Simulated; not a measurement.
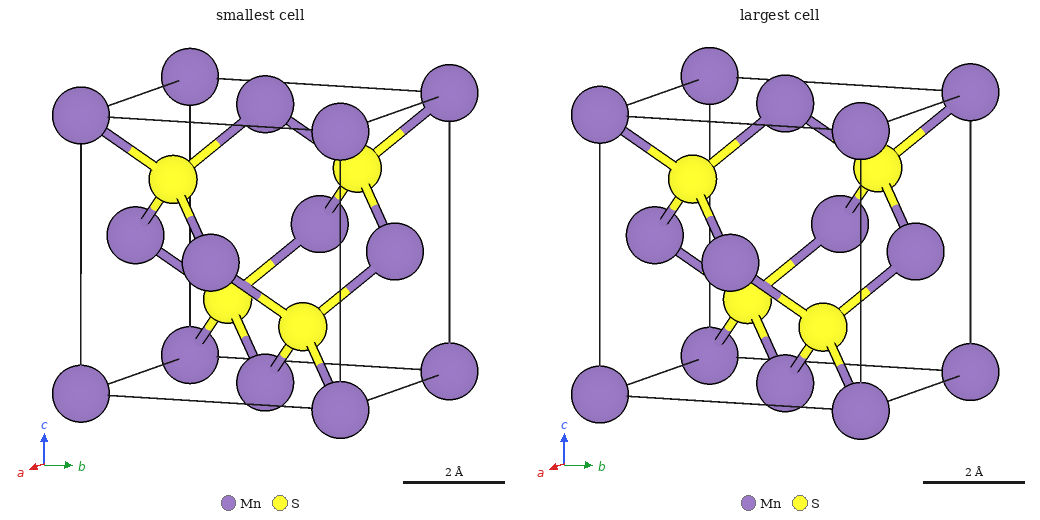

MnS, zinc blende type, space group F-43m (No. 216), relaxed (cell and atoms, zero pressure) with five choices of dispersion term on top of r2SCAN; the smallest and the largest of the relaxed conventional cells are drawn to one scale (sticks follow a distance rule). The start was a structure listed in the Materials Project.

Alike in all runs: unnamed code; functional r2SCAN; potentials built-in PAW; cutoff 500 eV; k mesh 9 × 9 × 9 on the run's cell of 2 atoms; occupations fermi-dirac, width 0.05 eV; collinear spin, ferromagnetic start; no spin-orbit coupling.

```tsv
level	volume (Å³/atom)	a (Å)	gap (eV)
D3(BJ)	22.15	5.617	0.66
rVV10	22.25	5.625	0.65
D4	22.25	5.625	0.69
none	22.51	5.647	0.76
D3(BJ)-ATM	?	?	?
```

What does D3(BJ)-ATM give?

Answer. Volume 22.23 Å³/atom; a 5.623 Å; gap 0.68 eV. That is between D3(BJ) and rVV10 in volume.

Order the levels by the relaxed volume, smallest first.

Answer. D3(BJ) (22.15 Å³/atom), D3(BJ)-ATM (22.23 Å³/atom), rVV10 and D4 (22.25 Å³/atom), none (22.51 Å³/atom). Rows within a few tenths of a per cent can't be told apart.

Gaps are the least found among the computed k-points; where the band edges lie elsewhere, the true gap is smaller, at times by an eV.

Caveat: the magnetic or orbital state may not be the lowest; the plane-wave basis is chosen anew once the cell has moved, so the energies of steps on either side of that aren't comparable; a cell with one magnetic atom can't hold antiferromagnetic order, which such compounds often take; the relaxed volumes lie +46 to +49 % from the starting cell, and so large an expansion in one run leaves the basis less converged; the potentials were made with another functional, which shifts all volumes alike; semilocal functionals give gaps below the measured ones.

Cost: 5 timed runs behind this (inputs of 2 atoms) needed 69 to 88 s of wall time each (median 73 s), on 2 threads of Intel Xeon Platinum 8259CL (Skylake/Cascade Lake). For example: r2SCAN+D3(BJ) cell relaxation, 69 s; r2SCAN cell relaxation, 72 s; r2SCAN+D4 cell relaxation, 73 s. Launch command: `dft run input.yaml --threads 2 --pin off --max-ram 5632MiB --backend cpu --events-out ev --progress --plain --runs-dir out`. Each time covers all that its run computed. The hosts were shared, and the program was a development build.
